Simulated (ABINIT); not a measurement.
# Optical-spectrum calculation of NbTe2 (part 2 of 2)

NbTe2 (3 atoms in the cell); Kohn-Sham DFT of a periodic cell, LDA, PseudoDojo NC SR LDA v0.4.1 standard, no spin polarisation (ABINIT 10.8.3); cutoff 952.4 eV, 8×8×4 k-mesh, fermi-dirac of 0.05 eV. The structure derives from a Materials Project entry.

Geometry of the input (Å; fractional positions):
```
3.7205  0.0000  0.0000
-1.8602  3.2220  0.0000
0.0000  0.0000  7.1483
Te 0.3333  0.6667  0.2544
Te 0.6667  0.3333  0.7456
Nb 0.0000  0.0000  0.0000
```

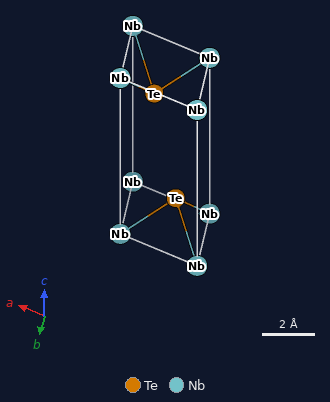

*The input geometry (ball-and-stick view of the cell of the calculation, seen at an oblique angle). An atom can appear more than once, as a periodic image.*

The program's output, continued:
```
--- !ResultsGS
iteration_state: {dtset: 1, }
comment   : Summary of ground state results
lattice_vectors:
- [  7.0306582,   0.0000000,   0.0000000, ]
- [ -3.5153291,   6.0887286,   0.0000000, ]
- [  0.0000000,   0.0000000,  13.5082659, ]
lattice_lengths: [   7.03066,    7.03066,   13.50827, ]
lattice_angles: [ 90.000,  90.000, 120.000, ] # degrees, (23, 13, 12)
lattice_volume:   5.7825873E+02
convergence: {deltae:  1.705E-13, res2:  1.740E-14, residm:  4.397E-10, diffor: null, }
etotal    :  -2.71652530E+02
entropy   :   0.00000000E+00
fermie    :   2.38904450E-01
cartesian_stress_tensor: # hartree/bohr^3
- [  1.92810072E-04,  -1.86619988E-13,   0.00000000E+00, ]
- [ -1.86619988E-13,   1.92810073E-04,   0.00000000E+00, ]
- [  0.00000000E+00,   0.00000000E+00,   1.59852797E-04, ]
pressure_GPa:  -5.3495E+00
xred      :
- [  3.3333E-01,   6.6667E-01,   2.5437E-01, Te]
- [  6.6667E-01,   3.3333E-01,   7.4563E-01, Te]
- [  0.0000E+00,   0.0000E+00,   0.0000E+00, Nb]
cartesian_forces: # hartree/bohr
- [ -3.37905554E-28,   8.88845075E-28,  -5.51469276E-03, ]
- [  2.63502501E-28,  -8.45888453E-28,   5.51469276E-03, ]
- [  7.44030528E-29,  -4.29566226E-29,  -0.00000000E+00, ]
force_length_stats: {min:   8.59132452E-29, max:   5.51469276E-03, mean:   3.67646184E-03, }
...

 Integrated electronic density in atomic spheres:
 ------------------------------------------------
 Atom  Sphere_radius  Integrated_density
    1        2.00000         11.96814999
    2        2.00000         11.96814999
    3        2.00000          9.37586923
================================================================================

 ----iterations are completed or convergence reached----

 Mean square residual over all n,k,spin=   54.284E-14; max=  43.970E-11
 reduced coordinates (array xred) for    3 atoms
       0.333333333333      0.666666666667      0.254367770000
       0.666666666667      0.333333333333      0.745632230000
       0.000000000000      0.000000000000      0.000000000000
 rms dE/dt=  3.5117E-02; max dE/dt=  7.4494E-02; dE/dt below (all hartree)
    1       0.000000000000     -0.000000000000      0.074493936203
    2      -0.000000000000      0.000000000000     -0.074493936203
    3       0.000000000000      0.000000000000      0.000000000000

 cartesian coordinates (angstrom) at end:
    1      0.00000000003333     2.14801093767505     1.81828860093268
    2      1.86023203966667     1.07400546883753     5.32997786746732
    3      0.00000000000000     0.00000000000000     0.00000000000000

 cartesian forces (hartree/bohr) at end:
    1     -0.00000000000000     0.00000000000000    -0.00551469276313
    2      0.00000000000000    -0.00000000000000     0.00551469276313
    3      0.00000000000000    -0.00000000000000    -0.00000000000000
 frms,max,avg= 2.5996511E-03 5.5146928E-03   0.000E+00  0.000E+00  0.000E+00 h/b

 cartesian forces (eV/Angstrom) at end:
    1     -0.00000000000000     0.00000000000000    -0.28357690356926
    2      0.00000000000000    -0.00000000000000     0.28357690356926
    3      0.00000000000000    -0.00000000000000    -0.00000000000000
 frms,max,avg= 1.3367943E-01 2.8357690E-01   0.000E+00  0.000E+00  0.000E+00 e/A
 length scales=  7.030658171155  7.030658170966 13.508265900286 bohr
              =  3.720464079300  3.720464079200  7.148266468400 angstroms
 Fermi (or HOMO) energy (hartree) =   0.23890   Average Vxc (hartree)=  -0.39129
 Eigenvalues (hartree) for nkpt=  30  k points:
 kpt#   1, nband= 27, wtk=  0.00781, kpt=  0.0000  0.0000  0.1250 (reduced coord)
  -1.79397   -1.10778   -1.10778   -1.10767   -1.10767   -1.10653   -1.10653   -1.10652
  -1.10652   -1.10598   -1.10592   -0.91523   -0.91523   -0.91470   -0.22203   -0.18365
   0.04547    0.15851    0.15851    0.19461    0.23621    0.23871    0.23871    0.27202
   0.27202    0.36758    0.36758
      occupation numbers for kpt#   1
   2.00000    2.00000    2.00000    2.00000    2.00000    2.00000    2.00000    2.00000
   2.00000    2.00000    2.00000    2.00000    2.00000    2.00000    2.00000    2.00000
   2.00000    2.00000    2.00000    2.00000    1.62516    1.05406    1.05406    0.00000
   0.00000    0.00000    0.00000
 prteigrs : prtvol=0 or 1, do not print more k-points.

--- !EnergyTerms
iteration_state     : {dtset: 1, }
comment             : Components of total free energy in Hartree
kinetic             :  1.31634679209933E+02
hartree             :  6.90687641352521E+01
xc                  : -6.15229793114608E+01
Ewald energy        : -1.57740604204190E+02
psp_core            :  6.84252082932834E+00
local_psp           : -2.10000955308672E+02
non_local_psp       : -4.99331500813108E+01
internal            : -2.71651724731121E+02
'-kT*entropy'       : -8.05546790101610E-04
total_energy        : -2.71652530277911E+02
total_energy_eV     : -7.39204192609028E+03
band_energy         : -3.00773016573346E+01
...

 Cartesian components of stress tensor (hartree/bohr^3)
  sigma(1 1)=  1.92810072E-04  sigma(3 2)=  0.00000000E+00
  sigma(2 2)=  1.92810073E-04  sigma(3 1)=  0.00000000E+00
  sigma(3 3)=  1.59852797E-04  sigma(2 1)= -1.86619988E-13

-Cartesian components of stress tensor (GPa)         [Pressure= -5.3495E+00 GPa]
- sigma(1 1)=  5.67266818E+00  sigma(3 2)=  0.00000000E+00
- sigma(2 2)=  5.67266819E+00  sigma(3 1)=  0.00000000E+00
- sigma(3 3)=  4.70303167E+00  sigma(2 1)= -5.49054962E-09

================================================================================
== DATASET  2 ==================================================================

--- !DatasetInfo
iteration_state: {dtset: 2, }
dimensions: {natom: 3, nkpt: 30, mband: 38, nsppol: 1, nspinor: 1, nspden: 1, mpw: 5748, }
cutoff_energies: {ecut:  35.0, pawecutdg:  -1.0, }
electrons: {nelect:   4.50000000E+01, charge:   0.00000000E+00, occopt:   3.00000000E+00, tsmear:   1.83746611E-03, }
meta: {optdriver: 0, ionmov: 0, optcell: 0, iscf: -3, paral_kgb: 0, }
...

 mkfilename : getden/=0, take file _DEN from output of DATASET   1.

 Exchange-correlation functional for the present dataset will be:
  LDA: Perdew-Wang 92 LSD fit to Ceperley-Alder data - ixc=7
  J.P.Perdew and Y.Wang, PRB 45, 13244 (1992)

 Real(R)+Recip(G) space primitive vectors, cartesian coordinates (Bohr,Bohr^-1):
 R(1)=  7.0306582  0.0000000  0.0000000  G(1)=  0.1422342  0.0821190  0.0000000
 R(2)= -3.5153291  6.0887286  0.0000000  G(2)=  0.0000000  0.1642379  0.0000000
 R(3)=  0.0000000  0.0000000 13.5082659  G(3)=  0.0000000  0.0000000  0.0740287
 Unit cell volume ucvol=  5.7825873E+02 bohr^3
 Angles (23,13,12)=  9.00000000E+01  9.00000000E+01  1.20000000E+02 degrees

 getcut: wavevector=  0.0000  0.0000  0.0000  ngfft=  40  40  72
         ecut(hartree)=     35.000   => boxcut(ratio)=   2.00140
--------------------------------------------------------------------------------

================================================================================

--- !BeginCycle
iteration_state: {dtset: 2, }
solver: {iscf: -3, nstep: 120, nline: 6, wfoptalg: 0, }
tolerances: {tolwfr: 1.00E-12, }
...

     iter   Etot(hartree)      deltaE(h)  residm     vres2
 Non-SCF case, kpt    1 (  0.00000  0.00000  0.12500), residuals and eigenvalues=
  5.53E-13  2.10E-13  1.92E-13  2.84E-13  7.33E-13  2.67E-13  3.49E-13  1.62E-13
  3.62E-13  2.18E-13  1.77E-13  3.72E-13  4.70E-13  6.49E-13  7.28E-13  1.41E-13
  7.19E-13  6.48E-13  9.82E-13  7.23E-13  7.39E-14  5.23E-13  4.03E-13  7.97E-13
  6.69E-13  2.74E-13  5.84E-13  7.69E-13  9.67E-13  4.67E-13  6.11E-13  9.12E-13
  5.27E-13  4.68E-13  8.24E-13  7.02E-13  2.24E-10  2.75E-07
 -1.7940E+00 -1.1078E+00 -1.1078E+00 -1.1077E+00 -1.1077E+00 -1.1065E+00
 -1.1065E+00 -1.1065E+00 -1.1065E+00 -1.1060E+00 -1.1059E+00 -9.1523E-01
 -9.1523E-01 -9.1470E-01 -2.2203E-01 -1.8365E-01  4.5469E-02  1.5851E-01
  1.5851E-01  1.9461E-01  2.3621E-01  2.3871E-01  2.3871E-01  2.7202E-01
  2.7202E-01  3.6758E-01  3.6758E-01  4.2740E-01  4.3636E-01  5.3812E-01
  5.3812E-01  5.5581E-01  5.9407E-01  6.3681E-01  6.3681E-01  6.4279E-01
  6.6570E-01  6.8028E-01
 prteigrs : prtvol=0 or 1, do not print more k-points.

--- !ResultsGS
iteration_state: {dtset: 2, }
comment   : Summary of ground state results
lattice_vectors:
- [  7.0306582,   0.0000000,   0.0000000, ]
- [ -3.5153291,   6.0887286,   0.0000000, ]
- [  0.0000000,   0.0000000,  13.5082659, ]
lattice_lengths: [   7.03066,    7.03066,   13.50827, ]
lattice_angles: [ 90.000,  90.000, 120.000, ] # degrees, (23, 13, 12)
lattice_volume:   5.7825873E+02
convergence: {deltae:  0.000E+00, res2:  0.000E+00, residm:  9.997E-13, diffor:  0.000E+00, }
etotal    :  -2.71652530E+02
entropy   :   0.00000000E+00
fermie    :   2.38904451E-01
cartesian_stress_tensor: null
pressure_GPa: null
xred      :
- [  3.3333E-01,   6.6667E-01,   2.5437E-01, Te]
- [  6.6667E-01,   3.3333E-01,   7.4563E-01, Te]
- [  0.0000E+00,   0.0000E+00,   0.0000E+00, Nb]
cartesian_forces: null
force_length_stats: {min: null, max: null, mean: null, }
...

 Integrated electronic density in atomic spheres:
 ------------------------------------------------
 Atom  Sphere_radius  Integrated_density
    1        2.00000         11.96814995
    2        2.00000         11.96814995
    3        2.00000          9.37586923
================================================================================

 ----iterations are completed or convergence reached----

 Mean square residual over all n,k,spin=   47.031E-14; max=  99.966E-14
 reduced coordinates (array xred) for    3 atoms
       0.333333333333      0.666666666667      0.254367770000
       0.666666666667      0.333333333333      0.745632230000
       0.000000000000      0.000000000000      0.000000000000

 cartesian coordinates (angstrom) at end:
    1      0.00000000003333     2.14801093767505     1.81828860093268
    2      1.86023203966667     1.07400546883753     5.32997786746732
    3      0.00000000000000     0.00000000000000     0.00000000000000
 length scales=  7.030658171155  7.030658170966 13.508265900286 bohr
              =  3.720464079300  3.720464079200  7.148266468400 angstroms
 Eigenvalues (hartree) for nkpt=  30  k points:
 kpt#   1, nband= 38, wtk=  0.00781, kpt=  0.0000  0.0000  0.1250 (reduced coord)
  -1.79397   -1.10778   -1.10778   -1.10767   -1.10767   -1.10653   -1.10653   -1.10652
  -1.10652   -1.10598   -1.10592   -0.91523   -0.91523   -0.91470   -0.22203   -0.18365
   0.04547    0.15851    0.15851    0.19461    0.23621    0.23871    0.23871    0.27202
   0.27202    0.36758    0.36758    0.42740    0.43636    0.53812    0.53812    0.55581
   0.59407    0.63681    0.63681    0.64279    0.66570    0.68028
      occupation numbers for kpt#   1
   2.00000    2.00000    2.00000    2.00000    2.00000    2.00000    2.00000    2.00000
   2.00000    2.00000    2.00000    2.00000    2.00000    2.00000    2.00000    2.00000
   2.00000    2.00000    2.00000    2.00000    1.62516    1.05406    1.05406    0.00000
   0.00000    0.00000    0.00000    0.00000    0.00000    0.00000    0.00000    0.00000
   0.00000    0.00000    0.00000    0.00000    0.00000    0.00000
 prteigrs : prtvol=0 or 1, do not print more k-points.

--- !EnergyTerms
iteration_state     : {dtset: 2, }
comment             : Components of total free energy in Hartree
kinetic             :  1.31634676757750E+02
hartree             :  6.90687641352521E+01
xc                  : -6.15229793114608E+01
Ewald energy        : -1.57740604204190E+02
psp_core            :  6.84252082932834E+00
local_psp           : -2.10000955308672E+02
non_local_psp       : -4.99331482689348E+01
internal            : -2.71651725370927E+02
'-kT*entropy'       : -8.05546788114617E-04
total_energy        : -2.71652530917715E+02
...

--- !EnergyTermsDC
iteration_state     : {dtset: 2, }
comment             : '"Double-counting" decomposition of free energy'
band_energy         : -3.00773016514437E+01
Ewald energy        : -1.57740604204190E+02
psp_core            :  6.84252082932834E+00
xc_dc               : -9.06763397048168E+01
internal            : -2.71651724731122E+02
'-kT*entropy'       : -8.05546788114617E-04
total_energy_dc     : -2.71652530277910E+02
...

================================================================================
== DATASET  3 ==================================================================

--- !DatasetInfo
iteration_state: {dtset: 3, }
dimensions: {natom: 3, nkpt: 30, mband: 34, nsppol: 1, nspinor: 1, nspden: 1, mpw: 5748, }
cutoff_energies: {ecut:  35.0, pawecutdg:  -1.0, }
electrons: {nelect:   4.50000000E+01, charge:   0.00000000E+00, occopt:   3.00000000E+00, tsmear:   1.83746611E-03, }
meta: {optdriver: 8, wfk_task: 7, }
...

 mkfilename : getwfk/=0, take file _WFK from output of DATASET   2.

 Exchange-correlation functional for the present dataset will be:
  LDA: Perdew-Wang 92 LSD fit to Ceperley-Alder data - ixc=7
  J.P.Perdew and Y.Wang, PRB 45, 13244 (1992)

--------------------------------------------------------------------------------

 Computation of velocity matrix elements (DDK)

 Parameters extracted from the Abinit header:
    ecut:     35.0
    nkpt:    256
    mband:   38
    nsppol:  1
    nspinor: 1
    useylm:  0
    inclvkb: 2
    bmin: 1, bmax: 38
    Computing diagonal and off-diagonal matrix elements
    Between band index bmin: 1, bmax: 38

== END DATASET(S) ==============================================================
================================================================================

 -outvars: echo values of variables after computation  --------
            acell      7.0306581712E+00  7.0306581710E+00  1.3508265900E+01 Bohr
           etotal1    -2.7165253028E+02
           etotal2    -2.7165253028E+02
           etotal3     0.0000000000E+00
            fcart1    -3.3790555363E-28  8.8884507533E-28 -5.5146927631E-03
                       2.6350250079E-28 -8.4588845275E-28  5.5146927631E-03
                       7.4403052835E-29 -4.2956622584E-29 -0.0000000000E+00
            fcart3     0.0000000000E+00  0.0000000000E+00  0.0000000000E+00
                       0.0000000000E+00  0.0000000000E+00  0.0000000000E+00
                       0.0000000000E+00  0.0000000000E+00  0.0000000000E+00
            rprim      1.0000000000E+00  0.0000000000E+00  0.0000000000E+00
                      -5.0000000000E-01  8.6602540380E-01  0.0000000000E+00
                       0.0000000000E+00  0.0000000000E+00  1.0000000000E+00
           strten1     1.9281007243E-04  1.9281007264E-04  1.5985279729E-04
                       0.0000000000E+00  0.0000000000E+00 -1.8661998827E-13
           strten3     0.0000000000E+00  0.0000000000E+00  0.0000000000E+00
                       0.0000000000E+00  0.0000000000E+00  0.0000000000E+00
           xangst      3.3333097614E-11  2.1480109377E+00  1.8182886009E+00
                       1.8602320397E+00  1.0740054688E+00  5.3299778675E+00
                       0.0000000000E+00  0.0000000000E+00  0.0000000000E+00
             xred      3.3333333333E-01  6.6666666667E-01  2.5436777000E-01
                       6.6666666667E-01  3.3333333333E-01  7.4563223000E-01
                       0.0000000000E+00  0.0000000000E+00  0.0000000000E+00
 Calculation completed.
```

Summary:

- outcome: converged
- space group (tolerance 0.01 Å): P-3m1 (164)
- electrons treated: 45
- free energy: −7392.0419 eV
- Fermi energy: 6.501 eV
- pressure: −5.35 GPa
- largest force (length of the vector): 0.284 eV/Å
- hardware: 1 thread of AMD EPYC (Zen 5), 32 GiB of memory available, shared host

Remarks:

Settings noted for this run: nnsclo set to 3. Points of doubt noted for this run: cutoff too low for stress; no intraband term. The cell is under a tension of 5.3 GPa at this level, so it is not at its volume of zero pressure.
